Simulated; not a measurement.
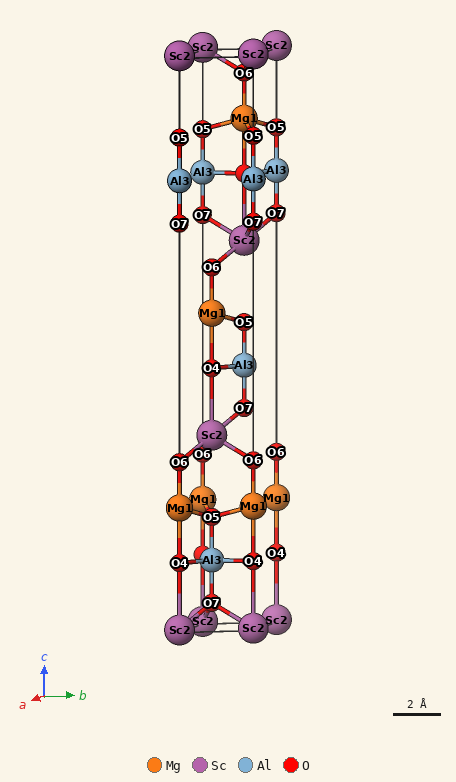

Fig. 1: The structure as given in the input (ball-and-stick view of the cell 3 times as large as that of the calculation, set on its symmetry axes, seen slightly off an axis; atoms are numbered from 1 in the order of the input). An atom can appear more than once, as a periodic image.

# MgScAlO4: one change and its effect

System: MgScAlO4 (R3m, 7 atoms in the cell).
Method of the first run: DFT, PBE, plane waves, PAW, no spin polarisation.

The structure derives from a Materials Project entry. The geometry comes from this level: r2SCAN. Text and figures count atoms from 1; the logs count them from 0 in places.

### Input file, the first run
```yaml
crystal:
  lattice:
    - [1.6201792167, 0.9354109069, 8.2724737758]
    - [-1.6201792167, 0.9354109069, 8.2724737758]
    - [0.0, -1.8708218138, 8.2724737758]
  atoms:
    - { symbol: Mg, position: [0.7830265615, 0.7830265615, 0.7830265615] }
    - { symbol: Sc, position: [0.9955489404, 0.9955489404, 0.9955489404] }
    - { symbol: Al, position: [0.213163277, 0.213163277, 0.213163277] }
    - { symbol: O, position: [0.8789868646, 0.8789868646, 0.8789868646] }
    - { symbol: O, position: [0.1380388356, 0.1380388356, 0.1380388356] }
    - { symbol: O, position: [0.7033314263, 0.7033314263, 0.7033314263] }
    - { symbol: O, position: [0.2876007544, 0.2876007544, 0.2876007544] }
kpoints:
  mp_grid: { grid: [10, 10, 10] }
  band_path:
    path:
      - [0.0, 0.0, 0.0]
      - [-0.5, -0.5, -0.5]
      - [-0.5, -0.1751906541, -0.8248093459]
      - [-0.1751906541, 0.1751906541, -0.5]
      - [0.0, 0.0, -0.5]
      - [0.0, 0.3375953271, -0.3375953271]
      - [-0.3375953271, 0.0, -0.6624046729]
      - [-0.5, 0.0, -0.5]
      - [0.0, 0.28125, -0.28125]
    npoints: 1
hamiltonian:
  xc: pbe
scf:
  occupations: { method: fixed }
  n_extra_bands: 5
output:
  forces: true
  stress: true
  eigenvalues: true
```

Launched with:
```bash
dft run input.yaml --threads 2 --pin off --max-ram 3686MiB --backend cpu --events-out ev --progress --plain --runs-dir out
```

Hardware: 2 threads of Intel Xeon (Granite Rapids), 32 GiB of memory available, shared host.

### Output, shortened to warnings, some set-up lines, iterations and results (the first run)
```
Basis set: ecut = 420 eV, 1485 PW (Γ), FFT grids on a1−a3, a2−a3, a3, exchange–correlation on 48×48×120 points (8 copies of the dense FFT grid, shifted against one another)
Symmetry: 6 space group operations
k-points: 116 of 1000 (time reversal used)
Initial density: superposition of atomic densities (neutral atoms: chi_scale 0, normalization atom), corrected by the library's trained network
[...]
SCF iter   1: F=—  HF=-6878.503791 eV  |F-HF|=—  |Δ(HF+E_count)|=         —  Δρ=2.19e-3  dr2=4.73e-3  ethr=1.77e-3  ⟨swp⟩=4.1  Hψ=12835  notcnv=0  defer=213
SCF iter   2: F=—  HF=-6878.502856 eV  |F-HF|=—  |Δ(HF+E_count)|=   9.35e-4  Δρ=1.01e-3  dr2=7.88e-4  ethr=9.86e-6  ⟨swp⟩=2.3  Hψ=6303  notcnv=0  defer=342
SCF iter   3: F=—  HF=-6878.502961 eV  |F-HF|=—  |Δ(HF+E_count)|=   1.04e-4  Δρ=4.45e-4  dr2=2.16e-4  ethr=1.64e-6  ⟨swp⟩=2.0  Hψ=4708  notcnv=0  defer=306
SCF iter   4: F=—  HF=-6878.503006 eV  |F-HF|=—  |Δ(HF+E_count)|=   4.55e-5  Δρ=1.39e-4  dr2=1.39e-5  ethr=4.49e-7  ⟨swp⟩=2.0  Hψ=4843  notcnv=0  defer=261
SCF iter   5: F=—  HF=-6878.502976 eV  |F-HF|=—  |Δ(HF+E_count)|=   3.05e-5  Δρ=6.70e-5  dr2=3.16e-6  ethr=2.90e-8  ⟨swp⟩=2.0  Hψ=5732  notcnv=0  defer=168
SCF iter   6: F=—  HF=-6878.502976 eV  |F-HF|=—  |Δ(HF+E_count)|=   3.97e-7  Δρ=2.23e-5  dr2=3.44e-7  ethr=6.59e-9  ⟨swp⟩=2.0  Hψ=4706  notcnv=0  defer=172
SCF iter   7: F=-6878.502976 eV  HF=-6878.502976 eV  |F-HF|=8.49e-9  |Δ(HF+E_count)|=   1.64e-7  Δρ=6.90e-6  dr2=2.96e-8  ethr=2.08e-10  ⟨swp⟩=10.3  Hψ=15345  notcnv=0
SCF 1 converged in 7 iterations: F = -6878.502976 eV  dr2 = 2.96e-8
NSCF: frozen V_eff on 9 k-points
SCF converged after 7 iterations
Free energy (F): -6878.502976 eV
Harris-Foulkes:  -6878.502976 eV  (|F-HF|=8.49e-9)
Internal energy: -6878.502976 eV  (E = F + TS)
E sigma→0 (E₀):  -6878.502976 eV
Fermi energy:    7.244889 eV
--- Per-component energies (eV) ---
  E_band       = -462.768866
  E_kinetic    = 1077.998632
  E_local      = -3788.737147  (includes V_loc(G=0)·N_el)
  E_nonlocal   = 374.344413
  E_hartree    = 1371.686017
  E_xc         = -475.722460
  E_vxc        = -582.161510  (∫ρ·V_xc dr)
  E_paw        = -2346.530890  (= ΣΔE_a)
  E_vpaw       = -287.595176  (= ΣTr[D̂ρ^β])
  E_aug_tail   = 0.010053  (compensation charges beyond the density's cutoff)
  E_ewald      = -3091.551595
  E_smearing   = -0.000000  (= −TS)
  E_closure    = -0.000000  (closes the sum)
  Σ components = -6878.502976   (vs F -6878.502976, Δ=0.00e0)
--- Forces (eV/Å), atoms counted from 1 ---
  atom   1  Mg     0.00000000    -0.00000000    -0.03891909
  atom   2  Sc     0.00000000     0.00000000     0.00611551
  atom   3  Al     0.00000000     0.00000000     0.00435573
  atom   4  O      0.00000000    -0.00000000     0.03104690
  atom   5  O      0.00000000     0.00000000    -0.11084840
  atom   6  O      0.00000000     0.00000000    -0.00027499
  atom   7  O      0.00000000    -0.00000000     0.10852801
  max |Σ_I F_I| component: 3.68e-6 eV/Å
--- Stress (GPa, compression-positive) ---
        4.530633       0.000000       0.000000
        0.000000       4.530633      -0.000000
        0.000000      -0.000000       4.929013
  P = ⅓ Tr σ = 4.6634 GPa (46.634 kbar)
```

The input of the second run differs as follows (lines with − go, lines with + come):
```diff
-  xc: pbe
+  xc: r2scan
```

How does the second run compare with the first run?

The total energies belong to different methods, so their difference says nothing on which is more stable or more accurate. The gap on the mesh goes from 4.42 to 5.08 eV. The pressure goes from 4.66 to 0.01 GPa. The largest force goes from 0.111 to 0.005 eV/Å. The functional changes from PBE to r2SCAN. The SCF takes 8 iterations against 7. The default cutoff goes from 420 to 500 eV with the change. The plane waves at Γ go from 1485 to 1915. On the same kind of shared host the second run took about 2.2 times as long.

### Output, shortened to warnings, some set-up lines, iterations and results (the second run)
```
Basis set: ecut = 500 eV, 1915 PW (Γ), FFT grids on a1−a3, a2−a3, a3, exchange–correlation on 96×96×256 points (64 copies of the dense FFT grid, shifted against one another)
Symmetry: 6 space group operations
k-points: 116 of 1000 (time reversal used)
Initial density: superposition of atomic densities (neutral atoms: chi_scale 0, normalization atom), corrected by the library's trained network
[...]
SCF iter   1: F=—  HF=-6894.770384 eV  |F-HF|=—  |Δ(HF+E_count)|=         —  Δρ=1.23e-2  dr2=1.22e-1  dr2_τ=3.53e-1  ethr=1.77e-3  ⟨swp⟩=4.1  Hψ=12542  notcnv=0  defer=232
SCF iter   2: F=—  HF=-6894.993443 eV  |F-HF|=—  |Δ(HF+E_count)|=   2.23e-1  Δρ=5.71e-3  dr2=1.46e-2  dr2_τ=3.08e-3  ethr=2.54e-4  ⟨swp⟩=2.6  Hψ=6870  notcnv=0  defer=241
SCF iter   3: F=—  HF=-6894.991829 eV  |F-HF|=—  |Δ(HF+E_count)|=   1.61e-3  Δρ=2.30e-3  dr2=2.45e-3  dr2_τ=3.15e-4  ethr=3.04e-5  ⟨swp⟩=2.2  Hψ=5229  notcnv=0  defer=343
SCF iter   4: F=—  HF=-6894.991663 eV  |F-HF|=—  |Δ(HF+E_count)|=   1.65e-4  Δρ=6.63e-4  dr2=2.49e-4  dr2_τ=5.07e-5  ethr=5.10e-6  ⟨swp⟩=2.0  Hψ=5040  notcnv=0  defer=344
SCF iter   5: F=—  HF=-6894.991639 eV  |F-HF|=—  |Δ(HF+E_count)|=   2.48e-5  Δρ=1.71e-4  dr2=2.00e-5  dr2_τ=3.25e-6  ethr=5.19e-7  ⟨swp⟩=2.0  Hψ=5329  notcnv=0  defer=344
SCF iter   6: F=—  HF=-6894.991638 eV  |F-HF|=—  |Δ(HF+E_count)|=   8.71e-7  Δρ=6.40e-5  dr2=2.69e-6  dr2_τ=3.77e-7  ethr=4.18e-8  ⟨swp⟩=2.0  Hψ=5346  notcnv=0  defer=157
SCF iter   7: F=—  HF=-6894.991638 eV  |F-HF|=—  |Δ(HF+E_count)|=   1.07e-7  Δρ=2.64e-5  dr2=3.84e-7  dr2_τ=6.48e-8  ethr=5.61e-9  ⟨swp⟩=2.0  Hψ=5049  notcnv=0  defer=157
SCF iter   8: F=-6894.991638 eV  HF=-6894.991638 eV  |F-HF|=2.53e-9  |Δ(HF+E_count)|=   2.77e-9  Δρ=6.23e-6  dr2=3.20e-8  dr2_τ=2.33e-9  ethr=2.08e-10  ⟨swp⟩=11.1  Hψ=15291  …
SCF 1 converged in 8 iterations: F = -6894.991638 eV  dr2 = 3.20e-8
NSCF: frozen V_eff on 9 k-points
SCF converged after 8 iterations
Free energy (F): -6894.991638 eV
Harris-Foulkes:  -6894.991638 eV  (|F-HF|=2.53e-9)
Internal energy: -6894.991638 eV  (E = F + TS)
E sigma→0 (E₀):  -6894.991638 eV
Fermi energy:    6.847837 eV
--- Per-component energies (eV) ---
  E_band       = -509.309666
  E_kinetic    = 1082.028549
  E_local      = -3791.433492  (includes V_loc(G=0)·N_el)
  E_nonlocal   = 370.301816
  E_hartree    = 1374.569771
  E_xc         = -466.142403
  E_vxc        = -647.499822  (∫ρ·V_xc dr)
  E_paw        = -2372.315815  (= ΣΔE_a)
  E_vpaw       = -313.271926  (= ΣTr[D̂ρ^β])
  E_aug_tail   = 0.004102  (compensation charges beyond the density's cutoff)
  E_vtau       = 41.418407  (kinetic-family band-sum trace: ∫τ·v_τ [+ j·A + Jᵃ·Aᵃ] dr)
  E_ewald      = -3091.551595
  E_core_change = -0.452572  (= ΣΔE_core)
  E_smearing   = -0.000000  (= −TS)
  E_closure    = 0.000000  (closes the sum)
  Σ components = -6894.991638   (vs F -6894.991638, Δ=0.00e0)
--- Forces (eV/Å), atoms counted from 1 ---
  atom   1  Mg     0.00000000    -0.00000000     0.00189215
  atom   2  Sc     0.00000000     0.00000000    -0.00090560
  atom   3  Al     0.00000000     0.00000000    -0.00474399
  atom   4  O      0.00000000    -0.00000000     0.00140368
  atom   5  O      0.00000000    -0.00000000    -0.00234714
  atom   6  O      0.00000000     0.00000000     0.00093545
  atom   7  O      0.00000000    -0.00000000     0.00444813
  max |Σ_I F_I| component: 6.83e-4 eV/Å
--- Stress (GPa, compression-positive) ---
        0.011465       0.000000       0.000000
        0.000000       0.011465      -0.000000
        0.000000      -0.000000       0.020424
  P = ⅓ Tr σ = 0.0145 GPa (0.145 kbar)
```

### The two runs side by side

```tsv
quantity	the first run	the second run
outcome	converged	converged
free energy per atom (eV)	−982.6433	−984.9988
gap on the mesh (eV)	4.42	5.08
pressure (GPa)	4.66	0.01
largest force (eV/Å)	0.111	0.005
SCF iterations	7	8
irreducible k-points	116	116
plane waves at Γ	1485	1915
wall time (shared host)	6.9 s	15 s
```
